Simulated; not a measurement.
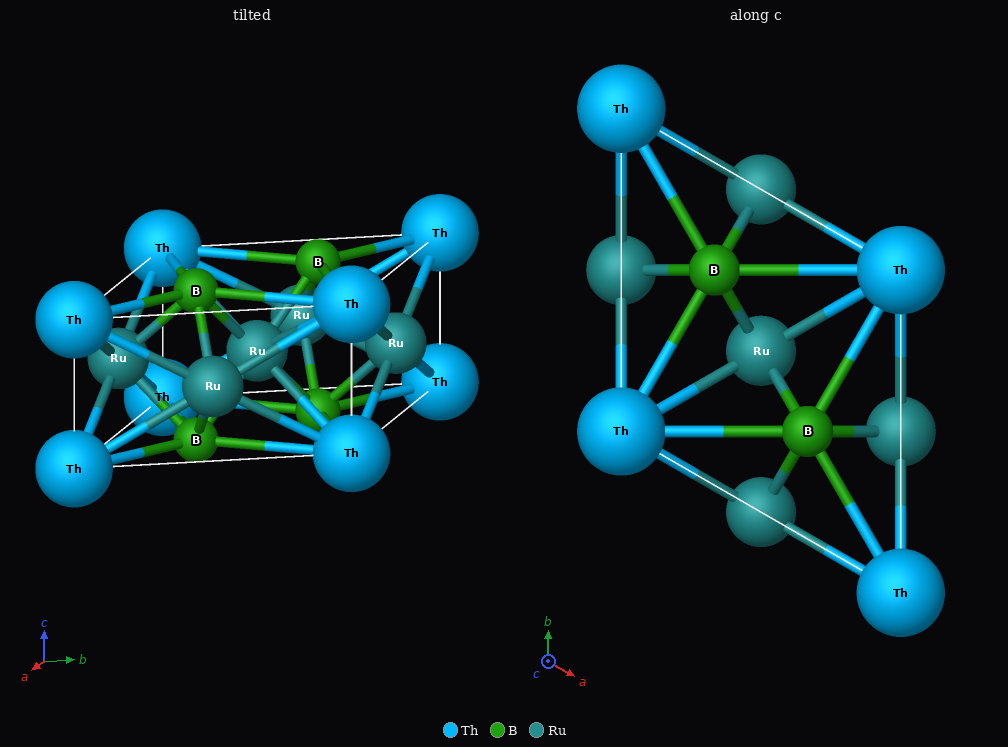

Crystal structure, ball-and-stick style, seen slightly off an axis and along the c axis. The lines enclose the conventional unit cell; boundary atoms appear with their images.

State composition, symmetry and coordination.

The solid is ThB$_{2}$Ru$_{3}$. Space group: P6/mmm (No. 191). Lattice: primitive hexagonal. This arrangement goes by the name CeCo₃B₂ type. With Z = 1, the cell contains 1 Th, 2 B, 3 Ru. About every B there are six Ru and three Th. Not all metal-metal contacts are counted. The bonds build a three-dimensional framework.

It goes back to a structure as deposited in the Crystallography Open Database. The geometry comes from a coarse first relaxation with the program, DFT PBEsol, scalar-relativistic, plane waves, PAW.

Timing: a run of the PBEsol fixed-volume relaxation behind this (6 atoms in its input) took 4.6 s (wall time) on 4 threads of Arm Neoverse V1, with a peak memory of 0.45 GiB. The host was shared, so the time is rough. The program was a development build.
